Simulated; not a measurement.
System: a (110) slab cut from Ti (Im-3m), 4 atoms in the cell. Starting structure of the relaxation:

```yaml
crystal:
  lattice:
    - [2.81613, 0.00000, 0.00000]
    - [-0.93871, 2.65508, 0.00000]
    - [0.00000, 0.00000, 23.89809]
  atoms:
    - { symbol: Ti, position: [0.50000, 0.50000, 0.35568] }
    - { symbol: Ti, position: [0.00000, 0.00000, 0.45189] }
    - { symbol: Ti, position: [0.50000, 0.50000, 0.54811] }
    - { symbol: Ti, position: [0.00000, 0.00000, 0.64432] }
```

Level of theory: DFT r2SCAN, scalar-relativistic, plane waves, PAW, no spin polarisation, 11×11×1 k mesh, 500 eV cutoff, Gaussian smearing of 0.1 eV.

What does the potential across the slab give for the work function?

The work function is 4.47 eV on the top face and 4.43 eV on the bottom face. The two vacuum levels nearly agree, so the slab has next to no dipole along its normal. The outermost atoms are 6.8 Å apart, which leaves 17.1 Å of vacuum in a cell 23.9 Å high.

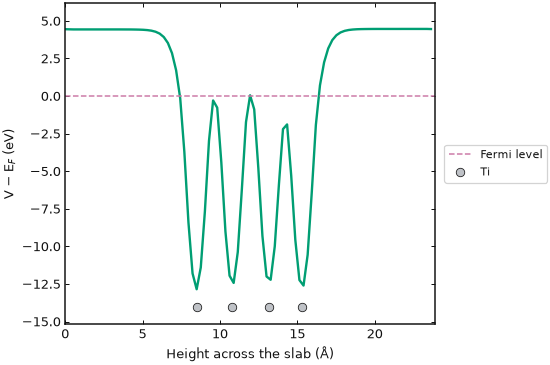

Plane-averaged electrostatic potential energy of an electron across the slab; circles at the bottom mark the heights of the atoms (positions after relaxation).

Run time: a run of the r2SCAN relaxation behind this (4 atoms in its input) took 91 s (wall time) on one thread of Intel Xeon 6975P-C (Granite Rapids), with a peak memory of 0.95 GiB. The command was `dft run input.yaml --threads 1 --pin off --max-ram 2560MiB --backend cpu --events-out ev --progress --plain --runs-dir out`. The host was shared, so the time is rough. The program was a development build.
